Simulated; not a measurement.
**FeSb: densities and their changes**

Space group P6_3/mmc; the calculation finds a residual pressure of about −4 GPa at this fixed cell; spin-polarised. Net moment 2.9 μB in the 4-atom cell of the calculation; other magnetic orders weren't tried.

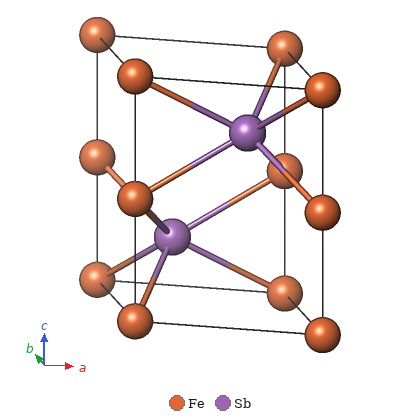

The conventional cell.

```
Fe Sb
1.0
     4.06000    0.00000    0.00000
    -2.03000    3.51606    0.00000
     0.00000    0.00000    5.13000
Fe Sb
2 2
Direct
  0.00000 0.00000 0.00000
  0.00000 0.00000 0.50000
  0.33333 0.66667 0.25000
  0.66667 0.33333 0.75000
```

Level of theory: DFT PBE, scalar-relativistic, plane waves, PAW.

Core electrons are frozen (PAW), so the maps are meaningful between the atoms, not at the nuclei.

Part 1: Bonding charge

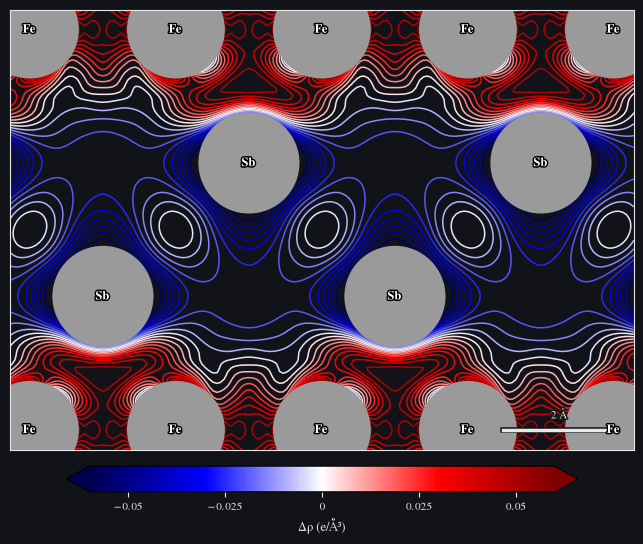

Density of the crystal less the sum of free-atom densities: a map on the (110) plane of the conventional cell, with grey discs over the atomic cores. Cores are masked to 0.9 Å (Fe) and 0.9 Å (Sb).

Read the map: where is density gained and where lost?

Fe–Fe (2.56 Å): Δρ is +0.05 e/Å³ at the midpoint.
Fe–Sb (2.67 Å): Δρ is +0.05 e/Å³ at the midpoint.
Sb–Sb (3.47 Å): Δρ is about zero at the midpoint.
Over the whole cell, outside the masked cores, the largest gain, 0.05 e/Å³, lies 1.4 Å from an antimony nucleus and 1.6 Å from an iron one, and the largest loss lies at the edge of the masked core of Sb.
The rearranged charge, half the integral of |Δρ|, is about 0.22 e an atom.
Bader charges: Fe +0.01 and Sb −0.01 e.

Part 2: States by energy

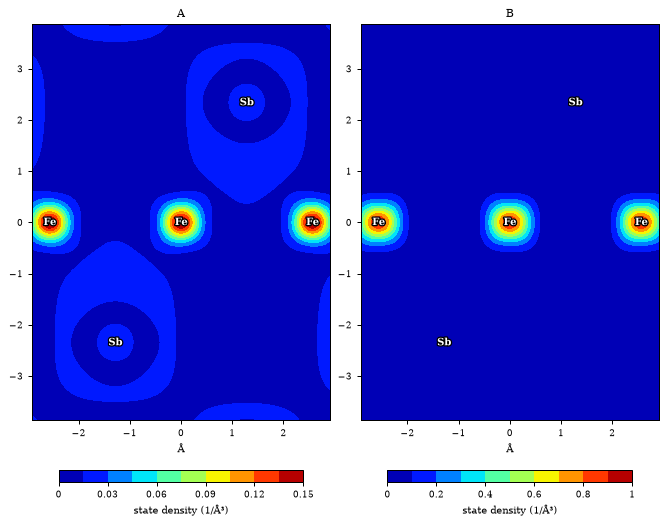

FeSb: densities of the states in two energy windows, on the (110) plane of the conventional cell.

Match the panels to the energy ranges (zero at the Fermi level): −6.1 to −4.0 eV and 0.0 to +1.2 eV.

Panel A: −6.1 to −4.0 eV, the lower third of the occupied valence band, mainly Sb 5p (65 %), Fe 3d (15 %) and Fe 4s (10 %).
Panel B: 0.0 to +1.2 eV, the empty states just over the Fermi level, mainly Fe 3d (75 %) and Sb 5p (20 %).
The characters are Löwdin shares on a minimal set of atomic orbitals.

Part 3: Change of volume

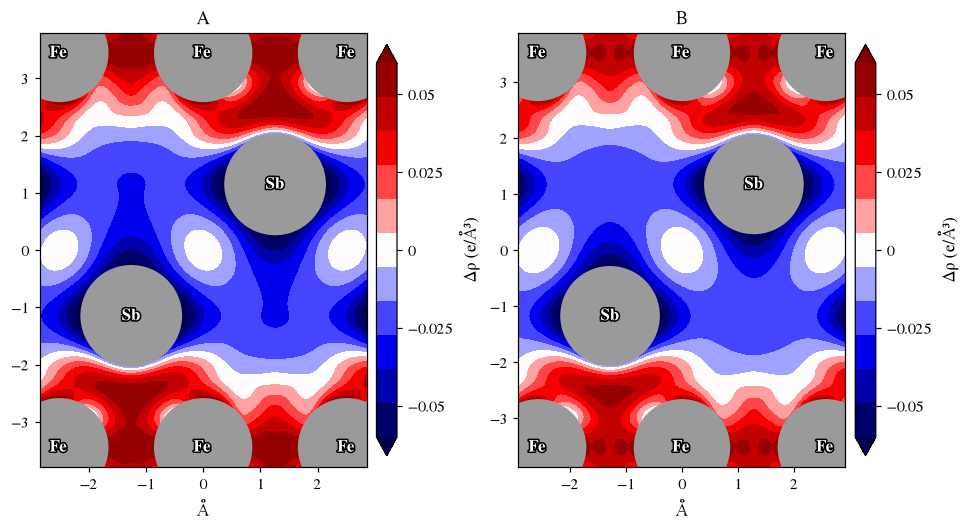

FeSb: deformation density on the (110) plane of the conventional cell at two volumes, with the same fractional coordinates and one colour scale. Grey discs cover the cores. Panel A has 94 % of the volume of panel B.

How do bonds, bonding charge and pressure respond to this change of volume?

From B to A, Fe–Fe goes from 2.56 to 2.51 Å, and Δρ at its midpoint from +0.047 to +0.055 e/Å³.
From B to A, Fe–Sb goes from 2.67 to 2.62 Å, and Δρ at its midpoint from +0.046 to +0.049 e/Å³.
From B to A, Sb–Sb goes from 3.47 to 3.40 Å, and Δρ at its midpoint stays at about zero.
The pressure is −4.1 GPa in B and 2.1 GPa in A.
Bader charges in B: Fe +0.01 and Sb −0.01 e; in A: Fe −0.05 and Sb +0.05 e.
The rearranged charge is 0.22 e an atom in B and 0.23 e in A.
The net moment is 2.91 μB a cell in B and 2.43 μB in A.

Part 4: Moving an atom

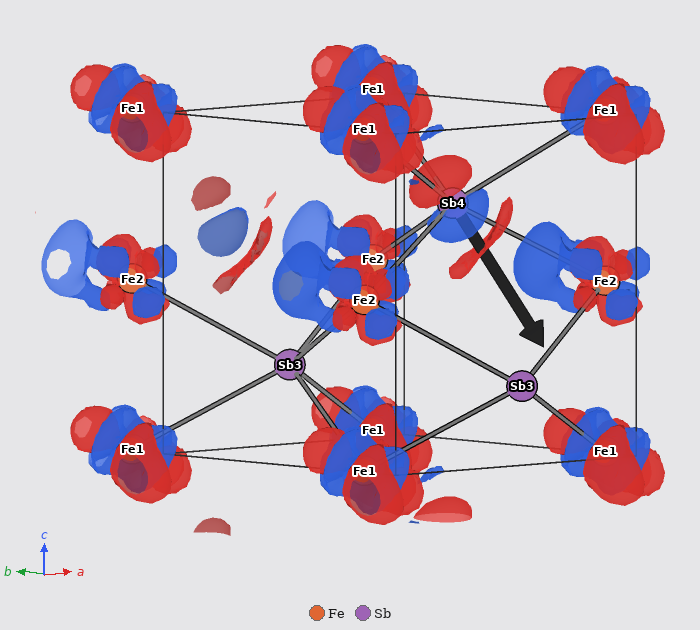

Sb4 was moved by 0.15 Å roughly along [1 −1 −2] in the axes of the cell drawn (arrow, not to scale). Change of the density less the rigid motion of the neutral atom's own density: blue surfaces at +0.015 and red ones at −0.015 e/Å³, in the cell of the calculation (origin moved) seen at an oblique angle.

Describe the electronic response.

About 0.14 e is rearranged in the cell. Outside the cores the largest gain, 0.03 e/Å³, lies 1.0 Å from an iron nucleus and 1.6 Å from an antimony one, and the largest loss lies at the edge of the masked core of Fe.

How much does the computed force on the atom change?

The force on it changes by 0.73 eV/Å along the move, against it: a stiffness of about 4.9 eV/Å² for this sublattice shift.

Part 5: Putting it together

The two pressures give a mean stiffness −ΔP/Δln V of about 102 GPa over this range, with the atoms held at their fractional positions.

Run times: 57 s (base cell), 18 s (state densities), 49 s (scaled cell) and 6.3 min (moved atom), on 2 threads of Arm Neoverse N1 (shared host).
